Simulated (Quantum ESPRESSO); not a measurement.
# HgTe: band-structure run (part 2 of 2)

Continued. System: HgTe (2 atoms in the cell). Method: Kohn-Sham DFT of a periodic cell, PBEsol, spin-orbit coupling, PseudoDojo 0.4 FR PBE standard, no spin polarisation (Quantum ESPRESSO 7.5); cutoff 1088.45 eV, 7×7×7 k-mesh, fermi-dirac of 0.05 eV. The structure derives from an entry of the Crystallography Open Database.

Geometry of the input (Å; fractional positions):
```
0.0000  3.2145  3.2145
3.2145  0.0000  3.2145
3.2145  3.2145  0.0000
Hg 0.0000  0.0000  0.0000
Te 0.7500  0.7500  0.7500
```

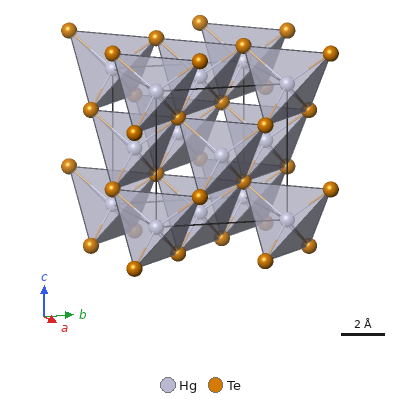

The structure as given in the input (polyhedral view of the cell 4 times as large as that of the calculation, set on its symmetry axes, seen slightly off an axis; polyhedra are completed across the faces of the cell). An atom can appear more than once, as a periodic image.

**Log, continued**
```
  -105.7061-105.7061 -67.7050 -67.7050 -49.4576 -49.4576 -49.4576 -49.4576
   -28.5162 -28.5161 -28.5161 -28.5160 -27.0603 -27.0603 -27.0544 -27.0544
   -27.0544 -27.0542  -3.0245  -3.0245   0.7665   0.8096   0.8219   0.8219
     2.1524   2.1524   2.6232   2.6232   2.6252   2.7049   6.9117   6.9117
     8.4722   8.4722   8.9960   9.0800   9.7359   9.7359  12.6855  12.6855
    13.4337  13.4337  13.8349  13.8353  16.5267  16.5267  17.6325  17.7066
    17.7066  17.7790  18.3622  18.3622

          k = 0.2020 0.2020-0.2020 (  5405 PWs)   bands (ev):

  -105.7061-105.7061 -67.7050 -67.7050 -49.4577 -49.4577 -49.4576 -49.4576
   -28.5162 -28.5162 -28.5161 -28.5160 -27.0601 -27.0601 -27.0546 -27.0546
   -27.0543 -27.0541  -2.7815  -2.7815   0.7742   0.8280   0.9598   0.9598
     2.2473   2.2473   2.6134   2.6134   2.6747   2.7773   5.1847   5.1847
     8.0362   8.0362   8.5425   8.6407   9.7870   9.7870  13.4587  13.4587
    14.1976  14.2075  14.2749  14.2749  16.5869  16.5869  17.6065  17.6065
    17.6329  17.7720  20.1811  20.1811

          k = 0.3030 0.3030-0.3030 (  5432 PWs)   bands (ev):

  -105.7061-105.7061 -67.7050 -67.7050 -49.4577 -49.4577 -49.4576 -49.4576
   -28.5162 -28.5162 -28.5161 -28.5160 -27.0599 -27.0599 -27.0547 -27.0547
   -27.0541 -27.0540  -2.5726  -2.5726   0.7973   0.8212   1.1555   1.1555
     2.3306   2.3306   2.7584   2.8053   2.8317   2.8317   3.7596   3.7596
     7.7270   7.7270   8.2591   8.3019   9.6603   9.6603  13.6794  13.6794
    14.2143  14.2163  15.6250  15.6250  16.5606  16.5606  18.5237  18.5237
    18.8171  18.8935  20.6188  20.6188

          k = 0.2020-0.0000 0.0000 (  5425 PWs)   bands (ev):

  -105.7061-105.7061 -67.7050 -67.7050 -49.4576 -49.4576 -49.4576 -49.4576
   -28.5162 -28.5162 -28.5160 -28.5160 -27.0602 -27.0602 -27.0545 -27.0545
   -27.0543 -27.0543  -2.9901  -2.9901   0.7895   0.7895   0.8357   0.8357
     2.1600   2.1600   2.6076   2.6076   2.6853   2.6853   6.8416   6.8416
     8.2008   8.2008   8.5509   8.5509  10.3801  10.3801  12.1601  12.1601
    13.7180  13.7180  14.2575  14.2575  16.4263  16.4263  17.0689  17.0689
    18.8417  18.8417  19.3706  19.3706

          k = 0.3030 0.1010-0.1010 (  5424 PWs)   bands (ev):

  -105.7061-105.7061 -67.7050 -67.7050 -49.4577 -49.4577 -49.4576 -49.4576
   -28.5162 -28.5162 -28.5161 -28.5160 -27.0601 -27.0601 -27.0545 -27.0545
   -27.0544 -27.0542  -2.7927  -2.7924   0.7892   0.8537   0.8792   0.9591
     2.2270   2.2328   2.5736   2.6497   2.6694   2.7708   5.5876   5.5957
     7.6876   7.7060   7.9943   8.0957  10.6615  10.8091  12.3055  12.5729
    14.1422  14.3485  14.6472  14.7375  16.4363  16.4689  17.9853  18.0936
    18.5304  18.5893  19.8167  19.8440

          k = 0.4041 0.2020-0.2020 (  5414 PWs)   bands (ev):

  -105.7061-105.7061 -67.7050 -67.7050 -49.4577 -49.4577 -49.4576 -49.4576
   -28.5163 -28.5162 -28.5161 -28.5159 -27.0600 -27.0599 -27.0546 -27.0546
   -27.0542 -27.0541  -2.5693  -2.5675   0.8094   0.8580   1.0294   1.1794
     2.3320   2.3395   2.6381   2.7187   2.7995   2.8441   4.1568   4.2249
     7.2026   7.2069   7.7087   7.7481  10.6034  10.7237  13.2228  13.2297
    14.4876  14.5748  14.9293  15.0292  17.2098  17.4162  18.2548  18.2827
    19.1789  19.2065  20.5351  20.5627

          k =-0.2020-0.4041 0.4041 (  5406 PWs)   bands (ev):

  -105.7061-105.7061 -67.7050 -67.7050 -49.4578 -49.4577 -49.4576 -49.4576
   -28.5163 -28.5163 -28.5160 -28.5160 -27.0600 -27.0598 -27.0547 -27.0546
   -27.0541 -27.0541  -2.4978  -2.4952   0.8348   0.8368   1.0999   1.2828
     2.3492   2.3819   2.7625   2.7760   2.9667   3.0083   3.4733   3.6355
     6.9276   6.9333   7.7833   7.8225  10.5418  10.6530  13.4157  13.5358
    14.3691  14.4151  15.6773  15.8767  17.1350  17.4978  18.3463  18.4402
    18.6647  18.6945  20.3901  20.7040

          k =-0.1010-0.3030 0.3030 (  5419 PWs)   bands (ev):

  -105.7061-105.7061 -67.7050 -67.7050 -49.4577 -49.4577 -49.4576 -49.4576
   -28.5162 -28.5162 -28.5161 -28.5159 -27.0601 -27.0599 -27.0546 -27.0546
   -27.0543 -27.0541  -2.6392  -2.6379   0.8070   0.8470   0.9791   1.1074
     2.2955   2.3352   2.6193   2.6504   2.7153   2.8264   4.5850   4.6730
     7.0329   7.0597   8.1642   8.2508  10.5493  10.6852  13.5305  13.5723
    14.1529  14.1802  14.4873  14.5721  17.1521  17.1990  17.6142  17.8006
    19.1639  19.1976  20.1496  20.2243

          k =-0.0000-0.2020 0.2020 (  5404 PWs)   bands (ev):

  -105.7061-105.7061 -67.7050 -67.7050 -49.4576 -49.4576 -49.4576 -49.4576
   -28.5162 -28.5162 -28.5161 -28.5160 -27.0602 -27.0601 -27.0545 -27.0545
   -27.0544 -27.0542  -2.8743  -2.8742   0.7801   0.8329   0.8571   0.9135
     2.1976   2.2136   2.5927   2.6243   2.6435   2.7563   5.9708   5.9920
     7.6898   7.7053   8.6395   8.7346  10.3261  10.4525  12.7315  13.2337
    13.3993  13.6956  14.2025  14.3253  16.8952  16.9745  17.4690  17.6453
    17.7986  17.8186  19.6077  19.6643

          k = 0.4041-0.0000 0.0000 (  5417 PWs)   bands (ev):

  -105.7061-105.7061 -67.7050 -67.7050 -49.4577 -49.4577 -49.4576 -49.4576
   -28.5162 -28.5162 -28.5160 -28.5160 -27.0600 -27.0600 -27.0545 -27.0545
   -27.0543 -27.0543  -2.6631  -2.6631   0.8381   0.8381   0.9810   0.9810
     2.2511   2.2511   2.6154   2.6154   2.7740   2.7740   5.2365   5.2365
     7.2739   7.2739   7.4551   7.4551  10.9769  10.9769  11.7704  11.7704
    15.3241  15.3241  15.6871  15.6871  15.9194  15.9194  19.0818  19.0818
    19.7098  19.7098  20.9715  20.9715

          k = 0.5051 0.1010-0.1010 (  5428 PWs)   bands (ev):

  -105.7061-105.7061 -67.7050 -67.7050 -49.4577 -49.4577 -49.4576 -49.4576
   -28.5163 -28.5162 -28.5161 -28.5159 -27.0600 -27.0598 -27.0545 -27.0545
   -27.0543 -27.0542  -2.4851  -2.4828   0.8418   0.9127   1.0084   1.1982
     2.3123   2.3479   2.5884   2.7385   2.8501   2.8877   4.3057   4.3679
     6.6876   6.6904   7.0876   7.1278  11.0381  11.2011  12.0601  12.1875
    15.0259  15.2260  15.9837  16.0917  17.4462  17.6035  19.4559  19.4769
    20.1659  20.2287  20.7899  20.8854

          k =-0.1010-0.5051 0.5051 (  5408 PWs)   bands (ev):

  -105.7061-105.7061 -67.7050 -67.7050 -49.4578 -49.4577 -49.4577 -49.4577
   -28.5164 -28.5163 -28.5161 -28.5159 -27.0600 -27.0597 -27.0546 -27.0545
   -27.0542 -27.0542  -2.3964  -2.3913   0.8592   0.9394   1.0296   1.3666
     2.3845   2.4324   2.7117   2.7986   3.0214   3.0951   3.4896   3.7390
     6.0869   6.0997   7.1889   7.2224  11.1184  11.2803  13.1114  13.2624
    15.0259  15.4905  15.7009  15.7652  16.8446  17.3083  18.7045  18.8042
    20.1050  20.1313  21.0347  21.3885

          k = 0.0000-0.4041 0.4041 (  5420 PWs)   bands (ev):

  -105.7061-105.7061 -67.7050 -67.7050 -49.4577 -49.4577 -49.4577 -49.4576
   -28.5163 -28.5163 -28.5160 -28.5160 -27.0600 -27.0597 -27.0546 -27.0545
   -27.0543 -27.0541  -2.4671  -2.4630   0.8657   0.8842   1.0097   1.2956
     2.3844   2.4194   2.7477   2.7489   2.7783   2.9101   3.8876   4.1502
     6.0615   6.1229   7.6288   7.7034  11.1184  11.3174  13.4798  13.7669
    14.5736  14.9008  14.9956  15.2464  17.1591  17.4613  17.5843  17.6409
    19.9937  20.0884  20.9131  21.0856

          k = 0.6061-0.0000 0.0000 (  5430 PWs)   bands (ev):

  -105.7061-105.7061 -67.7050 -67.7050 -49.4578 -49.4578 -49.4577 -49.4577
   -28.5163 -28.5163 -28.5160 -28.5160 -27.0598 -27.0598 -27.0545 -27.0545
   -27.0543 -27.0543  -2.3802  -2.3802   0.8813   0.8813   1.1980   1.1980
     2.3157   2.3157   2.7122   2.7122   3.0023   3.0023   3.9059   3.9059
     6.6157   6.6157   6.7779   6.7779  10.8699  10.8699  11.4385  11.4385
    16.7145  16.7145  17.1553  17.1553  17.7140  17.7140  19.3416  19.3416
    20.7604  20.7604  21.2722  21.2723

          k =-0.0000-0.6061 0.6061 (  5416 PWs)   bands (ev):

  -105.7061-105.7061 -67.7050 -67.7050 -49.4578 -49.4578 -49.4577 -49.4577
   -28.5164 -28.5162 -28.5161 -28.5159 -27.0599 -27.0597 -27.0545 -27.0544
   -27.0543 -27.0543  -2.3421  -2.3380   0.8696   0.9364   1.1077   1.3578
     2.3282   2.4297   2.6464   2.8062   3.1341   3.2175   3.4869   3.5806
     6.2440   6.2452   6.7606   6.7731  10.9995  11.1338  11.9063  11.9954
    16.3067  16.3552  16.9784  17.0249  17.3047  17.8790  19.3245  19.4142
    20.4630  20.8000  21.0057  21.0272

          k = 0.4041 0.2020 0.0000 (  5418 PWs)   bands (ev):

  -105.7061-105.7061 -67.7050 -67.7050 -49.4577 -49.4577 -49.4576 -49.4576
   -28.5163 -28.5162 -28.5161 -28.5159 -27.0600 -27.0599 -27.0546 -27.0545
   -27.0543 -27.0541  -2.6030  -2.6013   0.8248   0.8850   0.9415   1.1158
     2.3017   2.3250   2.5673   2.7009   2.7231   2.8384   4.7209   4.8176
     6.7499   6.8317   7.6344   7.7468  11.1303  11.4030  12.4311  12.8068
    13.9977  14.2301  15.2854  15.6295  16.8212  16.9217  19.0493  19.2362
    19.4513  19.5602  20.0907  20.1367

          k =-0.2020-0.4041 0.6061 (  5429 PWs)   bands (ev):

  -105.7061-105.7061 -67.7050 -67.7050 -49.4577 -49.4577 -49.4577 -49.4577
   -28.5163 -28.5163 -28.5161 -28.5159 -27.0600 -27.0597 -27.0546 -27.0545
   -27.0543 -27.0541  -2.4451  -2.4408   0.8630   0.8918   1.0287   1.3172
     2.3846   2.4151   2.6832   2.7686   2.9130   2.9665   3.7302   3.9438
     6.2794   6.3504   7.2670   7.3448  11.3258  11.5562  13.1679  13.3812
    14.0495  14.3890  15.8108  16.2288  16.8336  17.2297  18.7640  19.0207
    19.4666  19.6785  20.5456  20.8485

          k =-0.1010-0.5051 0.7071 (  5424 PWs)   bands (ev):

  -105.7061-105.7061 -67.7050 -67.7050 -49.4578 -49.4577 -49.4577 -49.4577
   -28.5164 -28.5162 -28.5162 -28.5159 -27.0599 -27.0597 -27.0545 -27.0544
   -27.0543 -27.0542  -2.3751  -2.3702   0.8751   0.9427   1.0370   1.3502
     2.3591   2.4586   2.6022   2.7979   3.0035   3.0722   3.6912   3.8369
     6.2364   6.3931   6.6248   6.7429  11.4148  11.6985  12.1949  12.4197
    14.8348  15.1975  16.4041  16.7597  17.4964  17.9560  19.6185  19.8188
    20.1643  20.3968  20.7439  21.1163

          k = 0.0000-0.4041 0.6061 (  5402 PWs)   bands (ev):

  -105.7061-105.7061 -67.7050 -67.7050 -49.4578 -49.4577 -49.4577 -49.4577
   -28.5163 -28.5163 -28.5161 -28.5159 -27.0600 -27.0596 -27.0546 -27.0544
   -27.0544 -27.0542  -2.3582  -2.3518   0.8971   0.9611   0.9966   1.4110
     2.3986   2.5079   2.6922   2.8092   3.0569   3.2086   3.3799   3.6648
     5.9357   6.0402   6.7422   6.7858  11.6638  11.9455  13.2534  13.4321
    14.3437  14.7378  15.4122  15.6507  17.3948  17.8847  19.1111  19.1823
    20.6179  20.9788  21.1112  21.2778

     the Fermi energy is     9.2793 ev

!    total energy              =    -542.51842996 Ry
     estimated scf accuracy    <          3.6E-10 Ry
     smearing contrib. (-TS)   =      -0.00004036 Ry
     internal energy E=F+TS    =    -542.51838960 Ry

     The total energy is F=E-TS. E is the sum of the following terms:
     one-electron contribution =    -311.96114728 Ry
     hartree contribution      =     162.94500704 Ry
     xc contribution           =    -103.69286037 Ry
     ewald contribution        =    -289.80938899 Ry

     convergence has been achieved in   8 iterations

     Forces acting on atoms (cartesian axes, Ry/au):

     atom    1 type  1   force =     0.00000000    0.00000000    0.00000000
     atom    2 type  2   force =    -0.00000000   -0.00000000   -0.00000000

     Total force =     0.000000     Total SCF correction =     0.000000

     Computing stress (Cartesian axis) and pressure

          total   stress  (Ry/bohr**3)                   (kbar)     P=       15.21
   0.00010337  -0.00000000  -0.00000000           15.21       -0.00       -0.00
  -0.00000000   0.00010337   0.00000000           -0.00       15.21        0.00
  -0.00000000   0.00000000   0.00010337           -0.00        0.00       15.21

=------------------------------------------------------------------------------=
   JOB DONE.
=------------------------------------------------------------------------------=
```

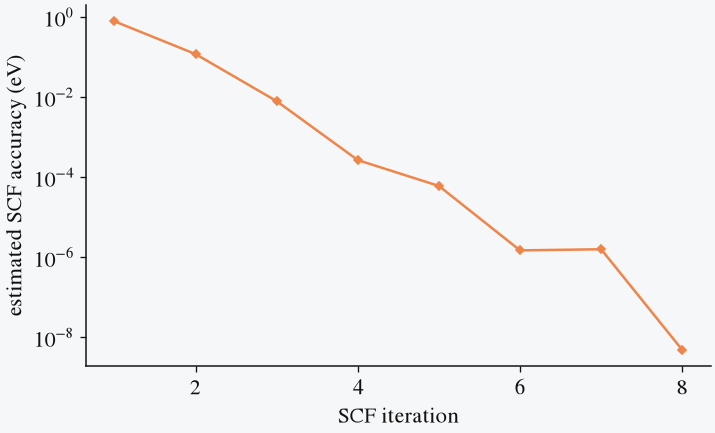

Convergence of the self-consistent field: estimated SCF accuracy against the iteration. The field takes 8 iterations in all.

Run time: the PBEsol band structure with spin-orbit coupling behind this (2 atoms in its input) needed 7.7 min (wall time) on 2 MPI ranks of Arm Neoverse V2. The host was shared with other jobs, which can slow a run.
